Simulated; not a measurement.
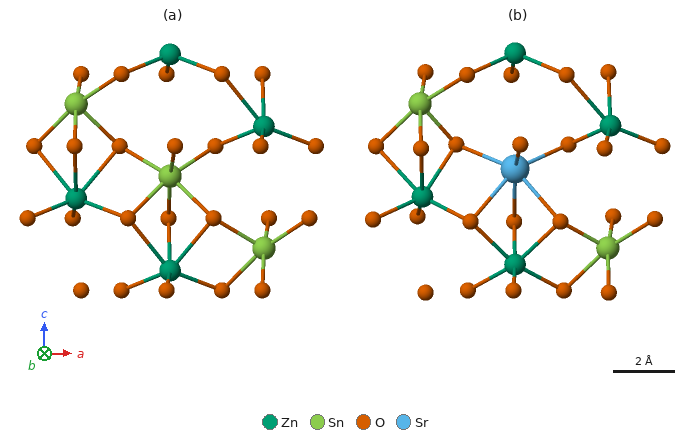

Left: perfect ZnSnO₃. Right: the same region with one point defect, after relaxing the atoms in a supercell of 40 sites. The picture is a ball-and-stick view of the atoms within 5.4 Å of one point, in a slice 5.0 Å thick across the line of sight, seen along the b axis.

Method: DFT PBE, scalar-relativistic, plane waves, PAW. (plane-wave cutoff 420 eV; k-point mesh 2 × 2 × 2; occupations gaussian; smearing width 0.01 eV; mesh shifted by (0.5, 0.5, 0.5); no spin polarisation) The cell is small and the k-mesh coarse, so the numbers are rough. A uniform background neutralises the charged cell. The axes drawn are those of the host's conventional cell.

### What kind of defect was made?

A tin atom is replaced by strontium.

The charge state of the cell is −2.

### How does the lattice respond?

In the host the Sn atom has 6 O at 2.07 to 2.13 Å; the Sr atom ends with 6 O at 2.28 to 2.43 Å. Of the host's atoms, an oxygen atom moves furthest from its site, by 0.32 Å. The Sr atom itself moves 0.23 Å from where it was put.

Wall time of the runs with 40 atoms in the input, where recorded: PBE single point, 13 s on 4 threads of Arm Neoverse V2; PBE relaxation, 60 s on 4 threads of Intel Xeon 6975P-C (Granite Rapids). This isn't a like-for-like benchmark. The machines were shared, so the times are rough. The program was a development build.
